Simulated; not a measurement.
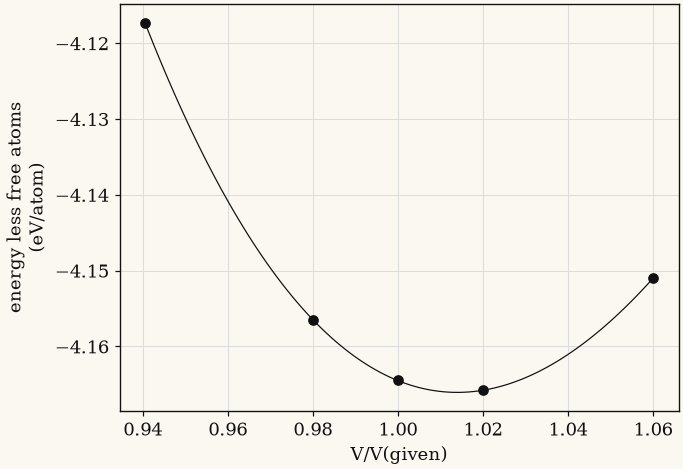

Plotted: energy less free atoms against V/V(given) for ZnPt, space group P4/mmm (No. 123).

Cell as given: a = 2.864 Å, b = 2.864 Å, c = 3.510 Å, α = 90.00°, β = 90.00°, γ = 90.00°; 2 atoms.

Calculation: periodic Kohn-Sham DFT of a crystal at fixed atoms, scaled to the stated factor times the given cell, energy less spherical unpolarised free atoms. Level: PBE.

- method: all-electron LAPW
- relativity: scalar
- k mesh: 14×14×12
- occupations: Fermi–Dirac
- smearing width: 0.03 eV
- basis error target: 0.25 (meV/atom)
- nucleus: Gaussian

V(given) is 14.40 Å³/atom.

Give the fitted equation-of-state parameters.

A third-order Birch–Murnaghan fit gives V0 = 14.60 Å³/atom, B0 = 175 GPa and B′ = 5.1.

Note: no spin-orbit coupling on heavy atoms; the atomic fractions, and in a volume scan the shape, are frozen while scaling, which makes layered, chain and framework solids too stiff.

The computed values:

```tsv
V/V(given)	energy less free atoms (eV/atom)
0.941	-4.1173
0.980	-4.1565
1.000	-4.1645
1.020	-4.1658
1.060	-4.1510
```

Cost: 5 timed runs behind this (inputs of 2 atoms) needed 71 to 92 s of wall time each (median 83 s), on one thread (processor not recorded). The program was a development build.
